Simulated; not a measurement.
**Band-structure calculation, with input and output: Ti3AlN (part 2 of 2)**

Ti3AlN (Pm-3m, 5 atoms in the cell); DFT r2SCAN, scalar-relativistic, plane waves, PAW, spin-polarised; cutoff 500 eV, 10×10×10 k-mesh, Gaussian smearing of 0.1 eV, collinear spins. The structure derives from a Materials Project entry.

Geometry of the input (Å; fractional positions):
```
4.1267  0.0000  0.0000
0.0000  4.1267  0.0000
0.0000  0.0000  4.1267
Ti 0.5000  0.0000  0.5000
Ti 0.5000  0.5000  0.0000
Ti 0.0000  0.5000  0.5000
Al 0.0000  0.0000  0.0000
N  0.5000  0.5000  0.5000
```

```
WARN: the starting moments were not kept: the SCF closed with an absolute magnetisation of 6.5e-6 μB, where they sum to 3 μB in size (3 sites). That is at most 0.1 of that sum. Measured as dr2_m measures the in/out step, that magnetisation stands 7.2e-12 eV from none, at or under the dr2_threshold of 1.0e-7 eV: it is no larger than a step whose dr2_m would equal this threshold. The system may hold no moment; this SCF shows only that its start led to no more than that. To try another start: raise the starting moments (crystal.atoms[].spin, magnetization.per_species, magnetization.initial_magnetization, or on a non-collinear deck that types none of these the spinor_matrix: blocks that start its atoms; where the total moment is fixed, keep their sum and leave initial_magnetization as it is; typed ones take the place of any that the run laid by itself, positive ones on a crystal's lanthanoids without a Hubbard term where scf.initial_density.shell_occupations: [] is typed) or, if the notice of its spin-set hold's release reads "site moments contracting" or "site moments show no strong build", lengthen the hold (scf.mixing.spin_hold: { on: { confirm: 4 } }). Each may lead to a state that holds a moment. A second SCF, from the converged charge density, with the starting moments and any scf.initial_density.shell_occupations laid on it anew, would have followed, and was not run: the deck does not ask for one (magnetization.retry_lost_moments is false, the default). To let it run, set magnetization.retry_lost_moments: true and run the deck again, where that key's refused combinations let it; where memory then withholds it, that run's warning says so.
this state was not tested for a lower state beside it, because the mixer in use, unlike msr1, does not test its closes by its own steps (another_mixer; see scf.mixing.algorithm and scf.lower_state_search)
NSCF: frozen V_eff on 86 k-points
NSCF: frozen V_eff on 120 k-points
SCF converged after 20 iterations
Magnetization: 0.0000 μB (22.0000 up, 22.0000 down)
Absolute magnetization: 0.0000 μB (∫|ρ↑−ρ↓|, with the PAW one-centre terms)
Spin contamination: 0.0000 ħ² per cell (⟨S²⟩ above its minimum at these occupations)
Per-site moments (μB) at R_I (Å): [(1.216431176537519e-6, 0.85112559052125), (1.2164311767916464e-6, 0.85112559052125), (1.2164311768296268e-6, 0.85112559052125), (-1.5888949891425303e-7, 1.2036733533979613), (-8.987941601860095e-7, 0.85112559052125)]
Free energy (F): -8443.549565 eV
Harris-Foulkes:  -8443.549565 eV  (|F-HF|=5.35e-10)
Internal energy: -8443.530404 eV  (E = F + TS)
E sigma→0 (E₀):  -8443.539985 eV
Entropy (-TS):   -0.019161 eV (-3.832 meV/atom)
Fermi energy:    13.202212 eV
--- Per-component energies (eV) ---
  E_band       = -500.330620
  E_kinetic    = 977.297539
  E_local      = -3172.482865  (includes V_loc(G=0)·N_el)
  E_nonlocal   = 76.237897
  E_hartree    = 1333.363987
  E_xc         = -377.639330
  E_vxc        = -517.542082  (∫ρ·V_xc dr)
  E_paw        = -3772.778638  (= ΣΔE_a)
  E_vpaw       = -564.041929  (= ΣTr[D̂ρ^β])
  E_aug_tail   = 0.000287  (compensation charges beyond the density's cutoff)
  E_vtau       = 33.472670  (kinetic-family band-sum trace: ∫τ·v_τ [+ j·A + Jᵃ·Aᵃ] dr)
  E_ewald      = -3506.679238
  E_core_change = -0.850044  (= ΣΔE_core)
  E_smearing   = -0.019161  (= −TS)
  E_closure    = -0.000000  (closes the sum)
  Σ components = -8443.549565   (vs F -8443.549565, Δ=0.00e0)
--- Forces (eV/Å), atoms counted from 1 ---
  atom   1  Ti     0.00000000    -0.00000000    -0.00000000
  atom   2  Ti     0.00000000     0.00000000     0.00000000
  atom   3  Ti     0.00000000     0.00000000    -0.00000000
  atom   4  Al    -0.00000000     0.00000000    -0.00000000
  atom   5  N      0.00000000    -0.00000000     0.00000000
  max |Σ_I F_I| component: 7.38e-29 eV/Å
--- Stress (GPa, compression-positive) ---
       -1.861831      -0.000000       0.000000
       -0.000000      -1.861831       0.000000
        0.000000      -0.000000      -1.861831
  P = ⅓ Tr σ = -1.8618 GPa (-18.618 kbar)
--- Band table (eV; the first three rows and the last of 112) ---
  k-point 0 ↑: bands = ["-46.3763", "-46.2459", "-46.2459", "-21.7985", "-21.7985", "-21.7985", "-21.4868", "-21.4868", "-21.4868", "-21.3228", "-21.3228", "-21.3228", "-4.1865", "5.1692", "9.0224", "9.0224", "9.0224", "10.9713", "10.9713", "11.3525", "11.3525", "11.3525", "14.4900", "14.4900", "14.4900", "14.7133", "14.7133", "14.7133", "15.3623", "15.3623", "16.3613", "16.6582", "16.6582", "16.6582"]
  k-point 1 ↑: bands = ["-46.3734", "-46.2487", "-46.2458", "-21.7918", "-21.7918", "-21.7894", "-21.4889", "-21.4889", "-21.4877", "-21.3372", "-21.3276", "-21.3276", "-4.1329", "5.2421", "8.7793", "8.9658", "8.9658", "10.8927", "11.0629", "11.3664", "11.3664", "11.3922", "14.2305", "14.2305", "14.2622", "14.4256", "15.1522", "15.1522", "15.3664", "15.8459", "16.2775", "16.6364", "16.6364", "16.6584"]
  k-point 2 ↑: bands = ["-46.3653", "-46.2567", "-46.2457", "-21.7729", "-21.7729", "-21.7622", "-21.4958", "-21.4958", "-21.4901", "-21.3782", "-21.3400", "-21.3400", "-3.9881", "5.4378", "8.2449", "8.8300", "8.8300", "10.5426", "11.3245", "11.3732", "11.3732", "11.5040", "13.8209", "14.1244", "14.1244", "14.2494", "15.3721", "15.6768", "15.6768", "16.0348", "16.4538", "16.6590", "16.6919", "16.6919"]
  k-point 55 ↓: bands = ["-46.2881", "-46.2881", "-46.2881", "-22.1302", "-21.7331", "-21.7331", "-21.7331", "-21.3399", "-21.3399", "-21.3399", "-21.3008", "-21.3008", "-2.3396", "6.1196", "6.1196", "6.1196", "7.4265", "11.1489", "11.1489", "11.1489", "12.7839", "12.7839", "12.7839", "13.5195", "13.5195", "13.5195", "15.0137", "15.0137", "16.3618", "16.3618", "16.3618", "17.3168", "17.8932", "17.8932"]
--- Löwdin populations: 5 sites ---
  site symbol       q [e]    m [muB]
     0     Ti     11.3774     0.0000
     1     Ti     11.3774     0.0000
     2     Ti     11.3774     0.0000
     3     Al      3.7924    -0.0000
     4      N      5.7822    -0.0000
  spilling = 0.006661 (of n_electrons = 44.000000)
--- Bader charges: 5 sites ---
  site symbol  charge [e]  shift [e]    m [muB]
     0     Ti      1.1468     0.0004     0.0000
     1     Ti      1.1468     0.0004     0.0000
     2     Ti      1.1468     0.0004     0.0000
     3     Al     -1.3590     0.0001     0.0000
     4      N     -2.0813     0.0011     0.0000
  estimated error of the sums over rays = 8.5e-4 e
```

**File bader_charges.tsv**
```
# site	symbol	x_ang	y_ang	z_ang	partial_charge_e	electrons	volume_ang3	relative_density_drop	shared_charge_e	partial_wave_shift_e	spin_moment_mub
# quadrature_error_electrons = 8.5e-4
0	Ti	2.0633	0.0000	2.0633	1.14676	20.85324	11.60	-	1.14676	0.00039	0.00000
1	Ti	2.0633	2.0633	0.0000	1.14676	20.85324	11.60	-	1.14676	0.00039	0.00000
2	Ti	0.0000	2.0633	2.0633	1.14676	20.85324	11.60	-	1.14676	0.00039	0.00000
3	Al	0.0000	0.0000	0.0000	-1.35900	14.35900	23.72	-	-1.35900	0.00010	0.00000
4	N	2.0633	2.0633	2.0633	-2.08129	9.08129	11.74	-	-2.08129	0.00107	0.00000
```

**File populations.tsv**
```
# site	symbol	l	j	q_up	q_dn
# orbitals = lowdin
# n_electrons = 44.000000
# spilling = 0.006661
0	Ti	0_3S	-	0.945264	0.945264
0	Ti	0_4S	-	0.276285	0.276285
0	Ti	1_3P	-	2.994316	2.994316
0	Ti	2_3D	-	1.472852	1.472851
1	Ti	0_3S	-	0.945264	0.945264
1	Ti	0_4S	-	0.276285	0.276285
1	Ti	1_3P	-	2.994316	2.994316
1	Ti	2_3D	-	1.472852	1.472851
2	Ti	0_3S	-	0.945264	0.945264
2	Ti	0_4S	-	0.276285	0.276285
2	Ti	1_3P	-	2.994316	2.994316
2	Ti	2_3D	-	1.472852	1.472851
3	Al	0_3S	-	0.531340	0.531340
3	Al	1_3P	-	1.364869	1.364870
4	N	0_2S	-	0.766141	0.766141
4	N	1_2P	-	2.124957	2.124958
```

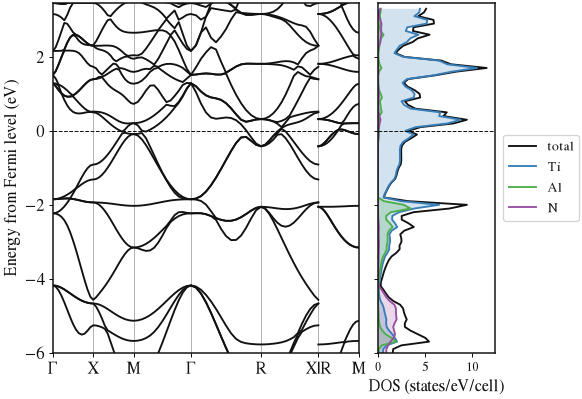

**Figure 1.** Band structure along Γ–X–M–Γ–R–X|R–M and density of states (projected on Löwdin-orthogonalised atomic shells), with energies from the Fermi level. Bands cross the Fermi level: a metal at this level of theory.

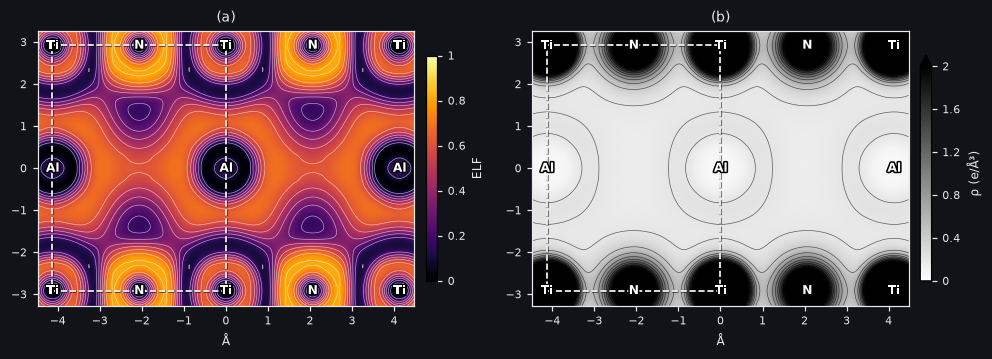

**Figure 2.** (a) ELF; (b) valence pseudo-density on the (101) plane of the conventional cell. Ti–N (2.06 Å): ρ at the midpoint is about 0.55 e/Å³; the ELF is about 0.15 at the midpoint; a polar contact without a shared pair, in a metal. Ti–Al (2.92 Å): the density is about 0.19 e/Å³ at the midpoint; the ELF is about 0.45 at the midpoint; no localised pair between them. Away from the nuclei the density in this plane falls to 0.15 e/Å³ at its lowest. The strong features right at Ti lie inside the PAW spheres (semicore, d or f shells) and say nothing about bonding. The fields are those of the smooth PAW valence density.

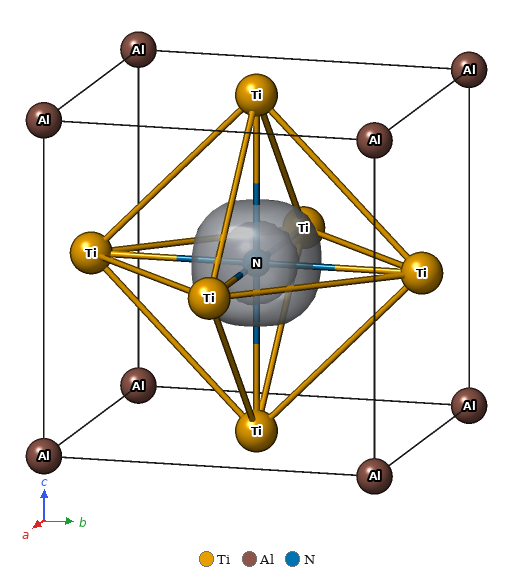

**Figure 3.** Isosurface of the electron localisation function at 0.75 (grey), seen slightly off an axis. Core shells and regions of very low density are left out. Sticks mark near contacts. The outline is the cell set on symmetry axes. Along the contacts the grid gives the following. Ti–N (2.06 Å): the ELF is about 0.15 at the midpoint; a polar contact without a shared pair, in a metal. Ti–Ti (2.92 Å): the ELF is about 0.20 at the midpoint (no localised pair between them).

**Summary**

```tsv
quantity	value
outcome	converged
space group (tolerance 0.01 Å)	Pm-3m (221)
electrons treated	44
free energy	−8443.5496 eV
Fermi energy	13.202 eV
gap on the k-point mesh	none (metallic)
net moment of the cell	0.00 μB
integrated absolute moment	0.00 μB
pressure	−1.86 GPa
largest force (length of the vector)	under 0.001 eV/Å
wall time	80 s
peak memory	0.73 GiB
```

**Notes**

The electronic state found may not be the lowest one. Warnings of the run: starting moments were lost or changed; no lower state was ruled out.

Hardware used: one thread of Intel Xeon 6975P-C (Granite Rapids). The host was shared, and the program was a development build.
